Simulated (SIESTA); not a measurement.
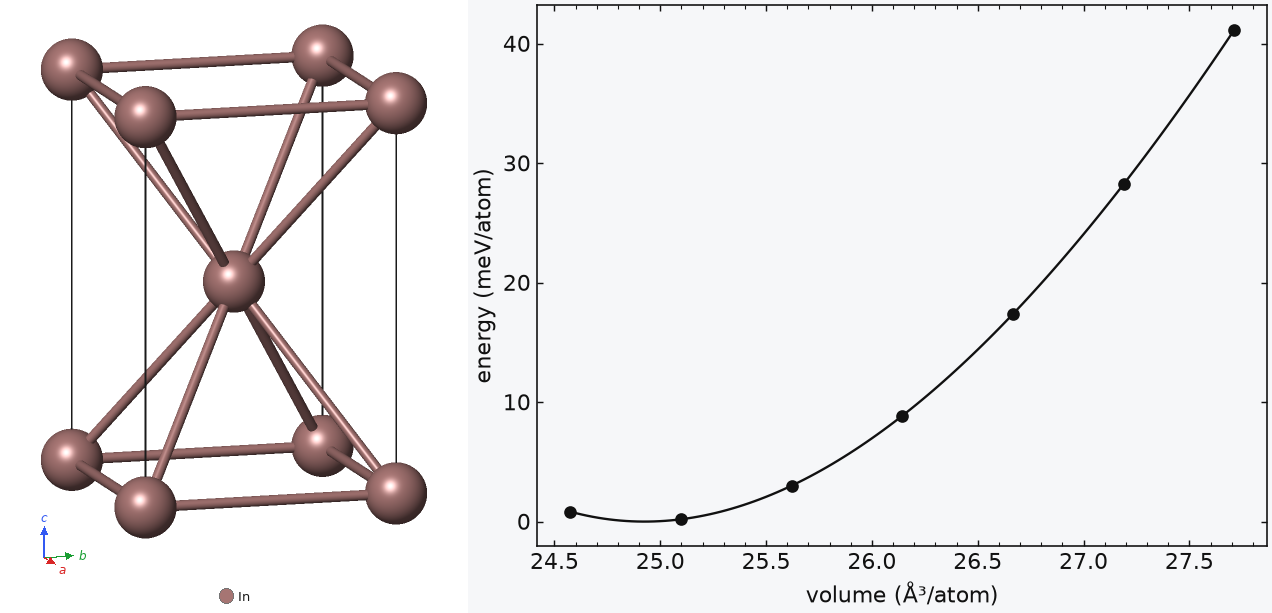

The plot gives the computed energy against volume for In, space group I4/mmm (No. 139). The conventional cell is drawn beside the plot.

Structure:
```xyz
1
Lattice="-1.6255 1.6255 2.4737 1.6255 -1.6255 2.4737 1.6255 1.6255 -2.4737" Properties=species:S:1:pos:R:3 pbc="T T T"
In    0.0000    0.0000    0.0000
```

Calculation (SIESTA 5.4.2): DFT in numerical atomic orbitals with pseudopotentials, no spin polarisation; energies at scaled volumes of the given cell, shape and fractions fixed, counted from the fit's minimum, third-order Birch-Murnaghan fit. Level: LDA.

- k mesh: 11×11×11
- occupations: Fermi–Dirac
- smearing width: 0.05 eV
- potentials: PseudoDojo 0.4 standard, converted to PSML, two zetas on semicore shells
- program settings: basis DZP, mesh cutoff 500 Ry

This calculation gives: equilibrium volume 24.93 Å³/atom and bulk modulus 52.5 GPa.

Now the level changes from LDA to PBE. Predict the effect.

The equilibrium volume rises from 24.93 to 27.55 Å³/atom (+11 %) and the bulk modulus falls from 52.5 to 41.9 GPa (−20 %). As usual, the local density approximation binds more tightly than this gradient-corrected functional.

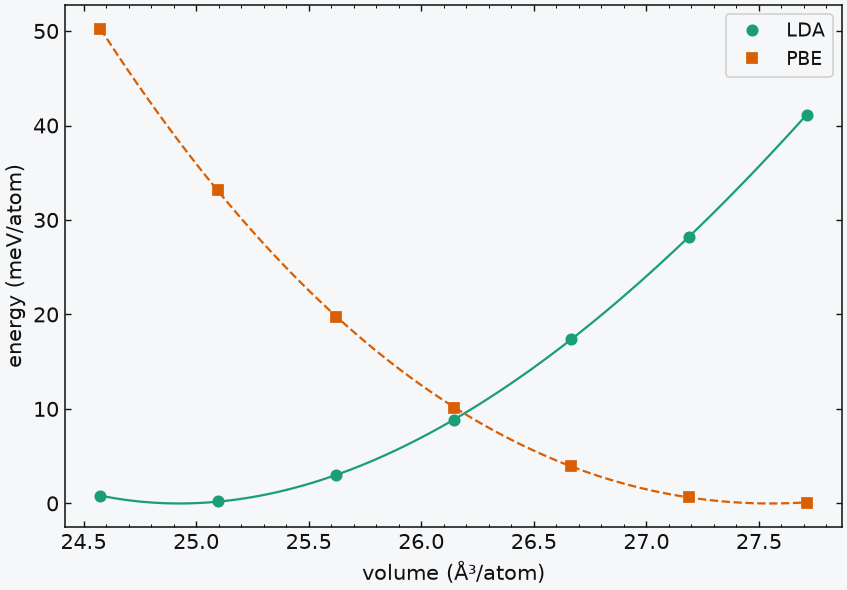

The two results together.

For both, limits of the calculation: mulliken charges mean little with such far-reaching orbitals; the atomic fractions, and in a volume scan the shape, are frozen while scaling, which makes layered, chain and framework solids too stiff.

V0 and the bulk modulus come from third-order Birch–Murnaghan fits.

Wall-clock times: PBE single point (7 runs), 32 to 43 s each; LDA single point (7 runs), 56 to 95 s each; PBE equation of state, 4.6 min; LDA equation of state, 8.8 min. They ran on one thread of Arm Neoverse V2 or Intel Xeon Platinum 8259CL (Skylake/Cascade Lake). This isn't a like-for-like benchmark. The hosts were shared with other jobs, which can slow a run.
